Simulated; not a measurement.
The calculation's input:

```
crystal:
  lattice:
    - [0.0, 4.0862, -4.0862]
    - [4.0862, 4.0862, 0.0]
    - [4.0862, 0.0, -4.0862]
  atoms:
    - { symbol: Ag, position: [0.5, -0.0121133265, 0.5] }
    - { symbol: Ag, position: [0.5, 0.5, 0.5] }
    - { symbol: Ag, position: [0.0, 0.0, 0.5] }
    - { symbol: Ag, position: [0.0, 0.5, 0.5] }
    - { symbol: Ag, position: [0.5, 0.0, 0.0] }
    - { symbol: Ag, position: [0.5, 0.5, 0.0] }
    - { symbol: Ag, position: [0.0, 0.0, 0.0] }
    - { symbol: Ag, position: [0.0, 0.5, 0.0] }
basis:
  ecutwfc: 420
kpoints:
  mp_grid: { grid: [10, 10, 10] }
hamiltonian:
  xc: pbe
scf:
  occupations: { method: gaussian, width: 0.15 }
output:
  forces: true
  stress: true
  eigenvalues: true
  write_density: true
  write_potential: true
  elf: true
  volumetric_format: npy
```

Run with:

```sh
dft run input.yaml --threads 2 --pin off --max-ram 5120MiB --backend cpu --events-out ev --progress --plain --runs-dir out
```

Below, planes, directions and counts refer to the conventional cell (a = 5.78 Å, b = 8.17 Å, c = 5.78 Å, α = 90.00°, β = 90.00°, γ = 90.00°).

Space group Imm2; changed on purpose from its base cell (atom 1 (Ag) moved +0.070 A towards its neighbour atom 2 (Ag) at 2.889 A); not relaxed (largest force 0.4 eV/Å); computed pressure about 5 GPa in this cell.

Computed with DFT PBE, scalar-relativistic, plane waves, PAW.

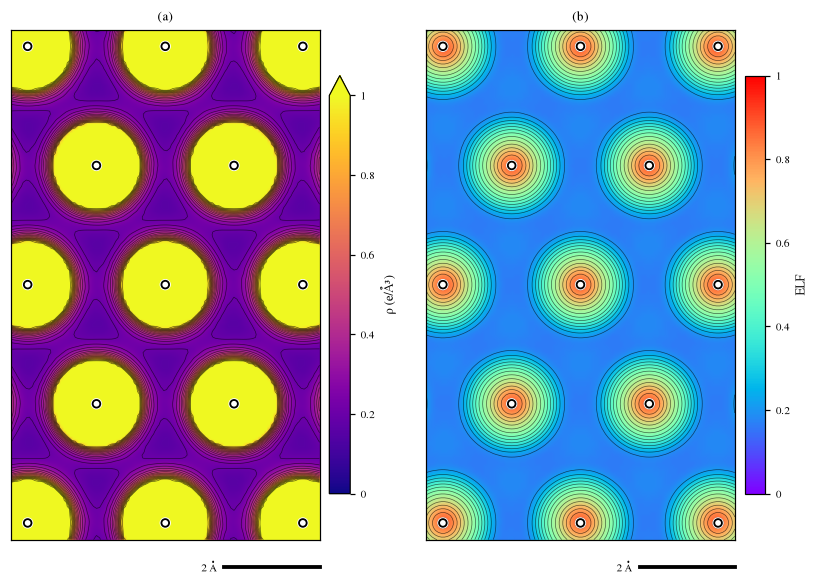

Ag. (a) valence charge density (pseudo); (b) ELF on the (110) plane of the conventional cell. Circles mark the nuclei in the plane (Ag).

Core electrons are frozen (PAW), and the valence fields are smoothed inside the atomic spheres.

Q: What do the fields say about this system?

A:
- The plane passes through Ag nuclei.
- Ag–Ag (2.89 Å): ρ at the midpoint is about 0.21 e/Å³; the ELF is about 0.15 at the midpoint (no shared electron pair shows on this line).
- Between the atoms the lowest density in this plane is 0.16 e/Å³.
- The features right at Ag lie inside the PAW spheres, where the map follows smoothed inner orbitals and isn't to be read closely.

Q: Does the calculation give a band gap?

A: It has no gap at the Fermi level in this calculation.

Timing: the PBE single point behind this (8 atoms in its input) took 47 s of wall time on 2 threads of Intel Xeon 6975P-C (Granite Rapids), with a peak memory of 1.5 GiB. The host was shared, and the program was a development build.
